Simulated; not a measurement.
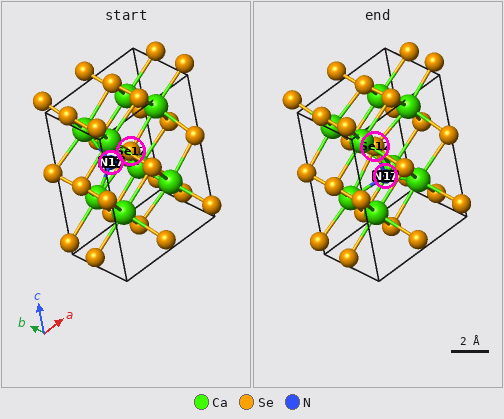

The two relaxed end points of a path for a defect cell of composition Ca₈Se₈N (17 atoms in the cell). The picture is a ball-and-stick view of the reduced simulation cell (origin moved), seen slightly off an axis. The atoms that move most are ringed. Lengths and directions refer to the drawn axes. Bonds to atoms that aren't drawn are left out.

Computed with an electronic-structure code, DFT PBEsol, scalar-relativistic, plane waves, PAW.

The input:
```yaml
crystal:
  lattice:
    - [0.0, 5.8698097499, -5.8698097499]
    - [-5.8698097499, 0.0, -5.8698097499]
    - [-5.8698097499, 5.8698097499, 0.0]
  atoms:
    - { symbol: Ca, position: [0.0077939083, 0.4988376972, 0.0079262786] }
    - { symbol: Ca, position: [0.4850827133, 0.4987236271, 0.0076677112] }
    - { symbol: Ca, position: [-0.0012838508, 0.0032478228, -0.0013643422] }
    - { symbol: Ca, position: [0.5152534296, -0.0125797747, -0.0184290728], spin: 0.01 }
    - { symbol: Ca, position: [0.007778911, 0.4987336549, 0.4847355791] }
    - { symbol: Ca, position: [0.4982889271, 0.5041878513, 0.498316889] }
    - { symbol: Ca, position: [-0.0186228268, -0.0125719411, 0.5152304727], spin: 0.01 }
    - { symbol: Ca, position: [0.5153056597, -0.012693026, 0.5150958138], spin: 0.01 }
    - { symbol: Se, position: [0.7379722665, 0.7611940604, 0.2500295591], spin: 0.03 }
    - { symbol: Se, position: [0.2499643301, 0.7613124038, 0.2499704409], spin: 0.03 }
    - { symbol: Se, position: [0.7482177124, 0.2511623028, 0.2516953852] }
    - { symbol: Se, position: [0.2724658509, 0.180816498, 0.2730738429], spin: 0.03 }
    - { symbol: Se, position: [0.756390569, 0.7300513399, 0.7564076815] }
    - { symbol: Se, position: [0.2500356699, 0.7612779738, 0.7378662303], spin: 0.03 }
    - { symbol: Se, position: [0.7482186827, 0.2511803329, 0.7481781404] }
    - { symbol: Se, position: [0.2517694721, 0.251168865, 0.7481672487] }
    - { symbol: "N", position: [0.1834023157, 0.4504662233, 0.1826636849], spin: 0.17 }
basis:
  ecutwfc: 420
  xc_grid: 2
kpoints:
  mp_grid: { grid: [2, 2, 2], shift: [0.0, 0.0, 0.0] }
hamiltonian:
  xc: pbesol
scf:
  occupations: { method: gaussian, width: 0.02 }
output:
  forces: true
magnetization:
  spin_polarized: true
neb:
  images: 5
  f_tol: 0.05
  max_iterations: 70
  order_check: false
  final_atoms:
    - { symbol: Ca, position: [0.0152644209, 0.491248145, 0.0012663451] }
    - { symbol: Ca, position: [0.4923322888, 0.4914740516, 0.0012763729] }
    - { symbol: Ca, position: [0.001683111, 0.0007936674, -0.0041878513] }
    - { symbol: Ca, position: [0.4920737214, 0.0145578841, 0.0011623028] }
    - { symbol: Ca, position: [-0.0150958138, 0.5177084474, 0.512693026] }
    - { symbol: Ca, position: [0.5013643422, 0.5005996298, 0.4967521772] }
    - { symbol: Ca, position: [-0.0152304727, -0.0159642952, 0.5125719411] }
    - { symbol: Ca, position: [0.5184290728, -0.015755418, 0.5125797747] }
    - { symbol: Se, position: [0.7518327513, 0.7511055858, 0.248831135] }
    - { symbol: Se, position: [0.2483046148, 0.7510754004, 0.2488376972] }
    - { symbol: Se, position: [0.7518218596, 0.2475771561, 0.2488196671] }
    - { symbol: Se, position: [0.2269261571, 0.2263561919, 0.319183502] }
    - { symbol: Se, position: [0.7435923185, 0.7428495904, 0.7699486601] }
    - { symbol: Se, position: [0.2500295591, 0.7612471748, 0.7386875962] }
    - { symbol: Se, position: [0.7621337697, 0.249179874, 0.7387220262] }
    - { symbol: Se, position: [0.2499704409, 0.249195886, 0.7388059396] }
    - { symbol: "N", position: [0.3173363151, 0.3165322239, 0.0495337767] }
```

Command:
```bash
dft run input.yaml --threads 4 --pin off --max-ram 8192MiB --backend cpu --events-out ev --progress --plain --runs-dir out
```

### What barrier does the band find between them, and by what path?

The two ends have the same energy, and the highest point, image 3, lies 0.38 eV above the start. The N atom travels furthest, 1.57 Å from end to end, along [1 −1 −1], on a straight line. At the highest image its nearest neighbour (Se) is 1.80 Å away, against 1.83 Å at the start, and the surrounding atoms stand up to 0.35 Å off the mean of their end positions. The band converged in 9 iterations. The largest component of the band force went from 11 to 0.0074 eV/Å. The climbing image converged on the top of the path. Its curvatures weren't checked.

Energies of the converged images:

```csv
image,path (Å),E (eV)
0,0.00,0.000
1,0.35,0.069
2,0.70,0.247
3,1.04,0.378
4,1.39,0.246
5,1.74,0.069
6,2.09,0.000
```

The geometry at the top of the path:

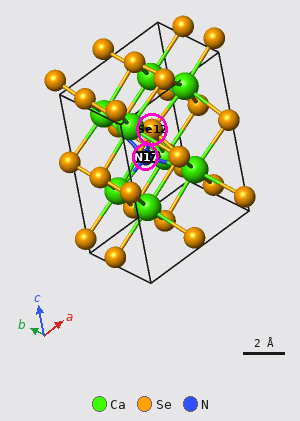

Limits of the set-up: the k-point mesh is coarse for a cell with partly filled bands; the periodic images lie only 8.3 Å apart, so the values are limited by the cell's size.

Cost: the PBEsol path search behind this (17 atoms in its input) took 25 min of wall time on 4 threads of Arm Neoverse V1, with a peak memory of 4.5 GiB. The host was shared, and the program was a development build.
